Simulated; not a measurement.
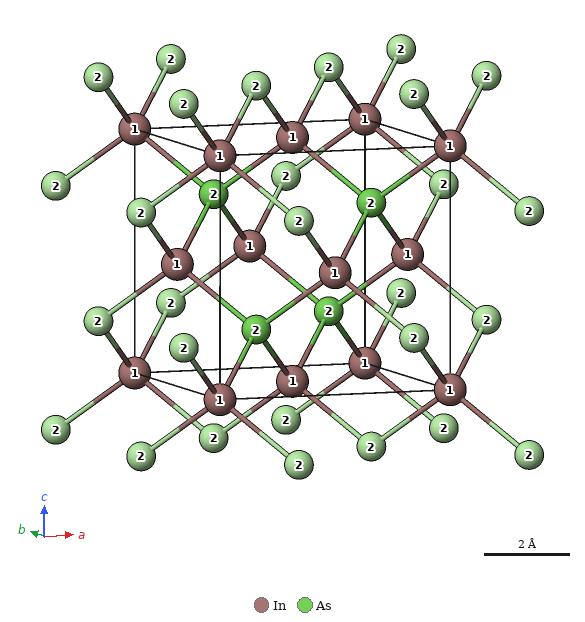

Fig. 1: The input geometry (ball-and-stick view of the cell 4 times as large as that of the calculation, set on its symmetry axes, seen slightly off an axis; neighbours outside the cell are drawn fainter; atoms are numbered from 1 in the order of the input).

Single-point calculation of InAs

The run: single-point calculation of InAs (F-43m, 2 atoms in the cell). Method and program: DFT, revPBE, plane waves, PAW, no spin polarisation.

The structure derives from an entry of the Crystallography Open Database. Figures and captions count atoms from 1; the log counts them from 0 in places.

Log
```
scf.n_extra_bands = 2 over 14 filled bands (N_el = 28.0): the run solves 16 bands
Engine: dft, x86_64-unknown-linux-gnu
Pseudopotentials: kind: paw
Pseudopotential: In, paw, valence charge 13, recommended cutoff 420 eV (normal), In.paw
Pseudopotential: As, paw, valence charge 15, recommended cutoff 420 eV (normal), As.paw
Functional definition: revPBE
  parameter kappa = 1.245
  parameter beta = 0.06672455060314922
  exchange = pbe_x(kappa = kappa, mu = beta*pi^2/3)
  correlation = pbe_c(beta = beta)
Crystal: 2 atoms, lattice volume = 48.488 Å³
Basis set: ecut = 420 eV, 941 PW (Γ), exchange–correlation on 60×60×60 points (8 copies of the dense FFT grid, shifted against one another)
Bands: 16, of which v1, the nominal top of the filled ones, is band 14 counted from 1 (13 counted from 0)
Symmetry: 24 space group operations
Space group: F-43m (ITA 216), of the structure as read, at distance tolerance 3.6e-5 Å
k-points: 72 of 1728 (time reversal used)
Non-local potential: In, projectors of the file, l = 0: 2, l = 1: 2, l = 2: 2, l = 3: 2
Non-local potential: As, projectors of the file, l = 0: 2, l = 1: 2, l = 2: 3, l = 3: 1
PAW form: soft (Blöchl's): semilocal exchange-correlation on the pseudo side does not see the compensation charge
PAW frozen core: In, regenerated for the run's functional, and the local potential with it (the file was generated under x = pbe(κ = 0.804, μ = 0.2195149727645171), c = pbe(β = 0.06672455060314922))
PAW frozen core: As, regenerated for the run's functional, and the local potential with it (the file was generated under x = pbe(κ = 0.804, μ = 0.2195149727645171), c = pbe(β = 0.06672455060314922))
PAW one-centre angular grid: In, 590 points (default); XC on 64 Gauss nodes
PAW one-centre angular grid: As, 590 points (default); XC on 64 Gauss nodes
Initial density: superposition of atomic densities (neutral atoms: chi_scale 0, normalization atom), corrected by the library's trained network
Initial wavefunctions: pseudopotential atomic-orbital guess
Functional: x = revpbe(κ = 1.245, μ = 0.2195149727645171), c = pbe(β = 0.06672455060314922)
SCF iter   1: F=—  HF=-10464.152407 eV  |F-HF|=—  |Δ(HF+E_count)|=         —  Δρ=2.43e-3  dr2=3.09e-3  ethr=1.77e-3  ⟨swp⟩=5.2  Hψ=5456  notcnv=0
preconditioner: auto → none  [insulator: Δε(μ)=0.551 eV  Ē_g=13.881 eV  σ=0.150 eV  W_gap=0.51  n_scr=14 (ndim 8)  ℏωp=22.6 eV  f_vac=0.065  D(μ)=0.01/eV (n_scr^D=0)  ε∞_Penn≈3.7]
SCF iter   2: F=—  HF=-10464.150786 eV  |F-HF|=—  |Δ(HF+E_count)|=   1.62e-3  Δρ=5.29e-4  dr2=1.72e-4  ethr=1.10e-5  ⟨swp⟩=2.0  Hψ=2377  notcnv=0
SCF iter   3: F=—  HF=-10464.150755 eV  |F-HF|=—  |Δ(HF+E_count)|=   3.05e-5  Δρ=2.47e-4  dr2=2.15e-5  ethr=6.15e-7  ⟨swp⟩=2.0  Hψ=1801  notcnv=0
SCF iter   4: F=—  HF=-10464.150769 eV  |F-HF|=—  |Δ(HF+E_count)|=   1.36e-5  Δρ=6.33e-5  dr2=1.10e-6  ethr=7.69e-8  ⟨swp⟩=2.0  Hψ=1415  notcnv=0
iter 5 did not close the SCF: its close was put off for the readings that it lacked (scf_convergence_deferred on its scf_iter line)
SCF iter   5: F=-10464.150770 eV  HF=-10464.150770 eV  |F-HF|=8.22e-8  |Δ(HF+E_count)|=   1.08e-6  Δρ=1.43e-5  dr2=5.30e-8  ethr=3.93e-9  ⟨swp⟩=2.0  Hψ=2170  notcnv=0
SCF iter   6: F=-10464.150770 eV  HF=-10464.150770 eV  |F-HF|=1.25e-8  |Δ(HF+E_count)|=   1.01e-7  Δρ=3.46e-6  dr2=2.58e-9  ethr=1.89e-10  ⟨swp⟩=3.1  Hψ=4484  notcnv=0
SCF 1 converged in 6 iterations: F = -10464.150770 eV  dr2 = 2.58e-9
  greatest PAW one-centre occupation: 0.999 electrons in one spin orbital (limit 2), on the As atom at site 1 (counted from 0), in its partial waves of l = 2
```

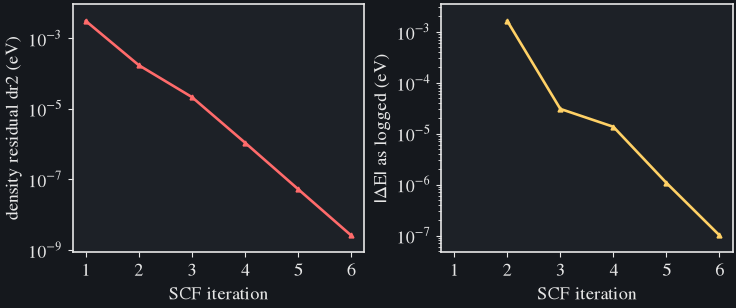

Fig. 2: Convergence of the self-consistent field: density residual dr2 and size of the energy change against the SCF iteration. The residual falls at every step.

```
SCF converged after 6 iterations
Free energy (F): -10464.150770 eV
Harris-Foulkes:  -10464.150770 eV  (|F-HF|=1.25e-8)
Internal energy: -10464.149733 eV  (E = F + TS)
E sigma→0 (E₀):  -10464.150251 eV
Entropy (-TS):   -0.001037 eV (-0.519 meV/atom)
Fermi energy:    10.359521 eV
--- Per-component energies (eV) ---
  E_band       = -264.862169
  E_kinetic    = 351.362847
  E_local      = -3095.440309  (includes V_loc(G=0)·N_el)
  E_nonlocal   = -304.329215
  E_hartree    = 1517.764515
  E_xc         = -296.955140
  E_vxc        = -181.060882  (∫ρ·V_xc dr)
  E_paw        = -6000.543791  (= ΣΔE_a)
  E_vpaw       = -70.923417  (= ΣTr[D̂ρ^β])
  E_aug_tail   = 0.000034  (compensation charges beyond the density's cutoff)
  E_ewald      = -2635.888680
  E_core_change = -0.119993  (= ΣΔE_core)
  E_smearing   = -0.001037  (= −TS)
  E_closure    = 0.000000  (closes the sum)
  Σ components = -10464.150770   (vs F -10464.150770, Δ=0.00e0)
--- Forces (eV/Å), atoms counted from 1 ---
  atom   1  In    -0.00000000     0.00000000    -0.00000000
  atom   2  As     0.00000000    -0.00000000     0.00000000
  max |Σ_I F_I| component: 2.57e-16 eV/Å
--- Stress (GPa, compression-positive) ---
       17.051893       0.000000      -0.000000
        0.000000      17.051893       0.000000
       -0.000000       0.000000      17.051893
  P = ⅓ Tr σ = 17.0519 GPa (170.519 kbar)
--- Band table (eV; the first three rows and the last of 72) ---
  k-point 0: bands = ["-25.3244", "-25.3244", "-25.3244", "-25.3119", "-25.3119", "-4.9213", "-4.9213", "-4.9213", "-4.7304", "-4.7304", "-2.9535", "9.8222", "9.8222", "9.8222", "10.3896", "13.8055"]
  k-point 1: bands = ["-25.3244", "-25.3244", "-25.3244", "-25.3118", "-25.3118", "-4.9385", "-4.9171", "-4.9171", "-4.7307", "-4.7307", "-2.8609", "8.7190", "9.7083", "9.7083", "11.1610", "13.8963"]
  k-point 2: bands = ["-25.3245", "-25.3243", "-25.3243", "-25.3118", "-25.3118", "-4.9819", "-4.9060", "-4.9060", "-4.7307", "-4.7307", "-2.5948", "7.2809", "9.4356", "9.4356", "11.5414", "14.3234"]
  k-point 71: bands = ["-25.3245", "-25.3244", "-25.3236", "-25.3118", "-25.3112", "-5.1718", "-4.8405", "-4.8085", "-4.7548", "-4.7200", "-0.2550", "3.5834", "6.2969", "6.3501", "14.1933", "14.6235"]
```

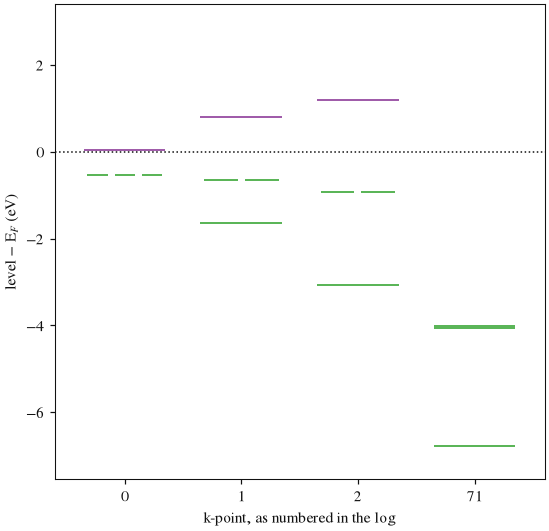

Fig. 3: Kohn–Sham levels near the Fermi level (dotted) at the few k-points that the log prints; levels within 0.02 eV of each other stand side by side. Among these points the highest filled and lowest empty levels are 0.57 eV apart, which is the gap on the mesh.

This output came from the following input.

Input
```yaml
crystal:
  lattice:
    - [0.0, 2.89424159, 2.89424159]
    - [2.89424159, 0.0, 2.89424159]
    - [2.89424159, 2.89424159, 0.0]
  atoms:
    - { symbol: In, position: [0.0, 0.0, 0.0] }
    - { symbol: As, position: [0.75, 0.75, 0.75] }
kpoints:
  mp_grid: { grid: [12, 12, 12] }
hamiltonian:
  xc: revpbe
scf:
  occupations: { method: fermi_dirac, width: 0.15 }
  n_extra_bands: 2
output:
  forces: true
  eigenvalues: true
  stress: true
```

Launched with:
```bash
dft run input.yaml --threads 1 --pin off --max-ram 3072MiB --backend cpu --events-out ev --progress --plain --runs-dir out
```

Key numbers

| quantity | value |
| --- | --- |
| outcome | converged |
| space group (tolerance 0.01 Å) | F-43m (216) |
| electrons treated | 28 |
| free energy | −10464.1508 eV |
| Fermi energy | 10.360 eV |
| gap on the k-point mesh | 0.57 eV |
| pressure | 17.05 GPa |
| largest force (length of the vector) | under 0.001 eV/Å |
| hardware | 1 thread of Intel Xeon (Granite Rapids), 192 GiB of memory available, shared host |
| wall time | 2.4 s |
| peak memory | 0.4 GiB |

Settings noted for this run: scf.n_extra_bands set to 2; hamiltonian.xc set to revpbe (from pbesol); basis.ecutwfc removed. Results are sensitive to the k-point mesh. The cell is under a pressure of 17.1 GPa at this level, so it is not at its volume of zero pressure.
